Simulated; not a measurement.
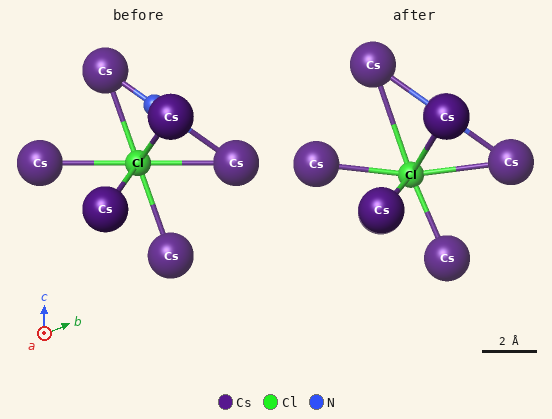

The structure of a defect cell of composition Cs₁₆NCl₁₆ before (left) and after (right) a relaxation, at one scale.

Style: ball-and-stick. Shown: the atoms within 4.2 Å of the atom that moves most (axes of the cell of the calculation (origin shifted)), along the a axis.

Case: N interstitial, charge +0, atoms relaxed at the host's cell.

The calculation used DFT PBE, scalar-relativistic, plane waves, PAW. Settings: plane-wave cutoff 420 eV; k-point mesh 2 × 2 × 2; occupations gaussian; smearing width 0.01 eV; collinear spin; atoms relaxed in a fixed cell; force threshold 0.025 eV/Å; at most 45 steps.

> Describe what moved and what it gained.

The energy falls by 1.376 eV per cell of the calculation in 5 geometry steps. Largest force component: 2.3 eV/Å at the start, 0.0068 eV/Å at the end. The largest moves, 0.48 Å, are those of Cl atoms. By element the largest moves are Cl 0.48 Å, N 0.41 Å, Cs 0.38 Å. The cell stays as it was. Some distances before and after: Cl–Cs 3.640 → 4.324 Å, Cs–N 2.350 → 2.935 Å, Cs–N 3.788 → 3.392 Å, Cl–N 2.350 → 2.663 Å. Bond angles that change, for instance: Cs–N–Cs 126.9° → 107.5°, Cs–Cl–Cs 180.0° → 165.4°, Cs–N–Cs 150.3° → 164.2°.

Time and hardware: the PBE relaxation behind this (33 atoms in its input) took 3.8 min (wall time) on 4 threads of Intel Xeon at 2.8 GHz (Skylake/Cascade Lake), with a peak memory of 4.8 GiB. Command: `dft run input.yaml --threads 4 --pin off --max-ram 6144MiB --backend cpu --events-out ev --progress --plain --runs-dir out`. The machine was shared, so the time is rough. The program was a development build.
